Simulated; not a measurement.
TaSi2: several calculations on one system

Part 1: Relaxation

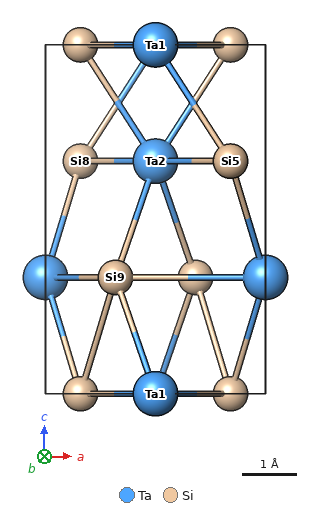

This is the input geometry for a relaxation of crystalline TaSi₂ (set up in P6_422). The picture is a ball-and-stick view of the cell of the calculation, seen along the b axis.

Level of theory: DFT PBE, scalar-relativistic, plane waves, PAW.

The input:
```yaml
crystal:
  lattice:
    - [4.7839004637, 0.0, 0.0]
    - [-2.3919502318, 4.1429793307, 0.0]
    - [0.0, 0.0, 6.57]
  atoms:
    - { symbol: Ta, position: [0.5, 0.0, 0.0] }
    - { symbol: Ta, position: [0.5, 0.5, 0.6666666667] }
    - { symbol: Ta, position: [0.0, 0.5, 0.3333333333] }
    - { symbol: Si, position: [0.15897, 0.31794, 0.0] }
    - { symbol: Si, position: [0.84103, 0.15897, 0.6666666667] }
    - { symbol: Si, position: [0.68206, 0.84103, 0.3333333333] }
    - { symbol: Si, position: [0.84103, 0.68206, 0.0] }
    - { symbol: Si, position: [0.15897, 0.84103, 0.6666666667] }
    - { symbol: Si, position: [0.31794, 0.15897, 0.3333333333] }
basis:
  ecutwfc: 420
kpoints:
  mp_grid: { grid: [12, 12, 6] }
hamiltonian:
  xc: pbe
scf:
  occupations: { method: gaussian, width: 0.1 }
output:
  forces: true
  stress: true
  eigenvalues: true
  write_density: true
  write_potential: true
  elf: true
  volumetric_format: npy
relax:
  adjacent_minimum: "off"
  f_tol: 0.005
  max_steps: 80
  cell: { stress_tol: 0.05 }
```

Launched with:
```bash
dft run input.yaml --threads 2 --pin off --max-ram 5120MiB --backend cpu --events-out ev --progress --plain --runs-dir out
```

Predict the outcome.

No atom moves by more than 0.005 Å relative to the cell. The drawn cell changes as follows: a = b 4.784 → 4.806 Å (+0.5 %), c 6.570 → 6.597 Å (+0.4 %); the volume changes by +1.3 %. Some distances before and after: Ta1–Ta2 3.243 → 3.257 Å, Ta1–Si4 2.826 → 2.839 Å, Ta1–Si4 (another image) 2.731 → 2.743 Å, Ta1–Si5 2.607 → 2.618 Å. The space group stays P6_422 (No. 181). The energy falls by 13.5 meV per cell of the calculation in 3 accepted moves (4 points after the start). The largest force component goes from 0.0052 to 0.0011 eV/Å. Pressure: 2.52 GPa at the start and 0.01 GPa at the end. At 1 point the geometry stayed and the basis and grid were re-selected for the new cell (energy shift of 0.5 meV per cell of the calculation at most each time). The run took 96 s on 2 threads of Intel(R) Xeon(R) Platinum 8488C (Sapphire Rapids) (shared host), peak memory 0.64 GiB.

Step by step:

| step | E − E(0), meV/atom | largest force component, eV/Å | pressure, GPa | volume, Å³/atom | note |
| --- | --- | --- | --- | --- | --- |
| 0 | 0.00 | 0.0052 | 2.52 | 14.468 |  |
| 1 | -0.67 | 0.0551 | -1.55 | 14.790 |  |
| 2 | -1.43 | 0.0059 | -0.02 | 14.663 |  |
| 3 | -1.44 | 0.0010 | 0.00 | 14.660 |  |
| 4 | -1.50 | 0.0011 | 0.01 | 14.660 | same geometry, new basis |

Part 2: Relaxation

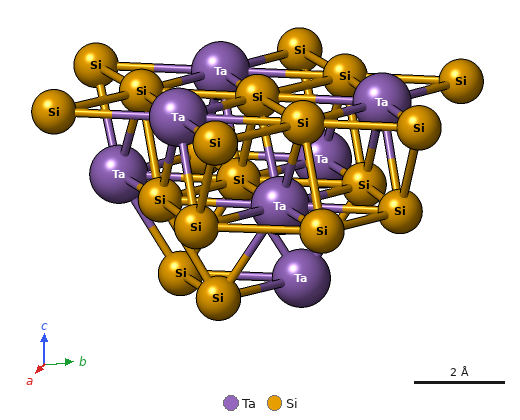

This is the input geometry for a relaxation of a slab of composition TaSi2 (cut from the P6_422 phase). Style: ball-and-stick. Shown: the atoms within 5.0 Å of the atom that moves most (axes of the 2 × 2 repeat of the cell, outlined in the plane, without the vacuum (origin shifted)), slightly off an axis.

Case: (0 0 1) slab, atoms relaxed. The slab is the (0 0 1) face of TaSi2.

The calculation used DFT PBE, scalar-relativistic, plane waves, PAW.

Input file:
```yaml
crystal:
  lattice:
    - [4.8056401735, 0.0, 0.0]
    - [-2.4028200868, 4.1618064717, 0.0]
    - [0.0, 0.0, 28.1943380557]
  atoms:
    - { symbol: Ta, position: [0.5, 0.0, 0.266010856] }
    - { symbol: Si, position: [0.8410854451, 0.6821708903, 0.266010856] }
    - { symbol: Si, position: [0.1589145549, 0.3178291097, 0.266010856] }
    - { symbol: Ta, position: [0.0, 0.5, 0.3440072373] }
    - { symbol: Si, position: [0.6821708903, 0.8410854451, 0.3440072373] }
    - { symbol: Si, position: [0.3178291097, 0.1589145549, 0.3440072373] }
    - { symbol: Ta, position: [0.5, 0.5, 0.4220036187] }
    - { symbol: Si, position: [0.1589145549, 0.8410854451, 0.4220036187] }
    - { symbol: Si, position: [0.8410854451, 0.1589145549, 0.4220036187] }
    - { symbol: Ta, position: [0.5, 0.0, 0.5] }
    - { symbol: Si, position: [0.8410854451, 0.6821708903, 0.5] }
    - { symbol: Si, position: [0.1589145549, 0.3178291097, 0.5] }
    - { symbol: Ta, position: [0.0, 0.5, 0.5779963813] }
    - { symbol: Si, position: [0.6821708903, 0.8410854451, 0.5779963813] }
    - { symbol: Si, position: [0.3178291097, 0.1589145549, 0.5779963813] }
    - { symbol: Ta, position: [0.5, 0.5, 0.6559927627] }
    - { symbol: Si, position: [0.1589145549, 0.8410854451, 0.6559927627] }
    - { symbol: Si, position: [0.8410854451, 0.1589145549, 0.6559927627] }
    - { symbol: Ta, position: [0.5, 0.0, 0.733989144] }
    - { symbol: Si, position: [0.8410854451, 0.6821708903, 0.733989144] }
    - { symbol: Si, position: [0.1589145549, 0.3178291097, 0.733989144] }
basis:
  ecutwfc: 420
kpoints:
  mp_grid: { grid: [9, 9, 1] }
hamiltonian:
  xc: pbe
scf:
  occupations: { method: gaussian, width: 0.1 }
output:
  forces: true
  eigenvalues: true
  write_density: true
  write_potential: true
  elf: true
  volumetric_format: npy
relax:
  adjacent_minimum: "off"
  f_tol: 0.02
  max_steps: 60
efield:
  axis: 3
  dipole_correction: true
  ramp_width: 0.04
```

Launched with:
```bash
dft run input.yaml --threads 2 --pin off --max-ram 5120MiB --backend cpu --events-out ev --progress --plain --runs-dir out
```

Question: Predict the outcome.

Answer: The energy falls by 0.315 eV per cell of the calculation in 5 geometry steps. The largest force component goes from 1.3 to 0.0059 eV/Å. The largest moves, 0.15 Å, are those of Si2, Si3, Si20 and Si21. Si21 goes at 49° to the normal (+c side). By element the largest moves are Si 0.15 Å, Ta 0.07 Å. The cell doesn't change. Among the contacts that change: Si20–Si21 2.645 → 2.872 Å, Si20–Si21 (another image) 2.841 → 2.717 Å, Ta19–Si20 2.839 → 2.731 Å, Si20–Si21 (another image) 2.841 → 2.738 Å. Among the angles between lasting bonds that change: Si18–Si21–Ta19 105.5° → 99.5°, Ta16–Si21–Ta19 122.8° → 117.0°, Ta19–Si21–Ta19 122.3° → 117.9°. Cost: 17 min on 2 threads of Intel(R) Xeon(R) Platinum 8488C (Sapphire Rapids) (shared host), peak memory 2 GiB.

The end point in the same view:

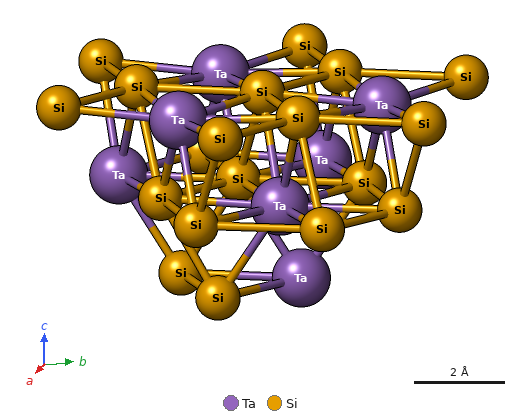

Part 3: A change

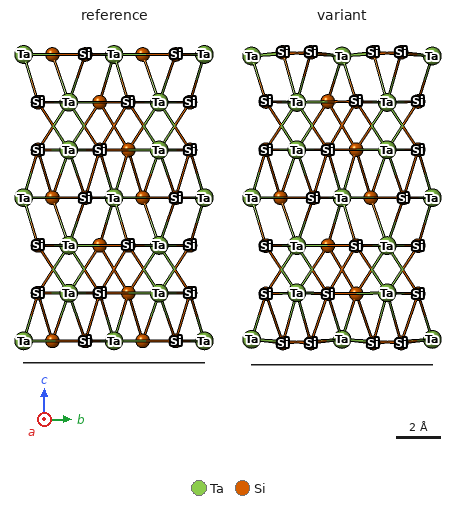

Left: a (0 0 1) slab of TaSi$_{2}$ as cut from the relaxed bulk. Right: the same structure after one change, at the same scale. Style: ball-and-stick. Shown: the 1 × 2 repeat of the cell, outlined in the plane, without the vacuum, along the a axis.

Level of theory: DFT PBE, scalar-relativistic, plane waves, PAW. (plane-wave cutoff 420 eV; occupations gaussian; smearing width 0.1 eV; no spin polarisation) The k-mesh is chosen for each cell (9×9×6, 9×9×1).

The atoms of the slab are relaxed at the bulk's in-plane cell.

### How do the computed properties respond?

The surface energy (mean of the two faces) falls from 2.45 to 2.32 J/m². The top spacing, between the TaSi2 and TaSi2 planes, goes from 2.20 to 2.22 Å (+1.1 %), the bottom one (TaSi2 to TaSi2) from 2.20 to 2.22 Å (+1.1 %). The top plane rumples by 0.17 Å. The cell doesn't change. The largest moves relative to the structure's centre, 0.15 Å, are those of Si atoms. By element the largest moves are Si 0.15 Å, Ta 0.07 Å. Some distances before and after: Si–Si 2.645 → 2.617 to 2.872 Å, Si–Ta 2.839 → 2.731 to 2.853 Å, Si–Si 2.566 → 2.578 to 2.653 Å, Si–Ta 2.618 → 2.537 to 2.681 Å.
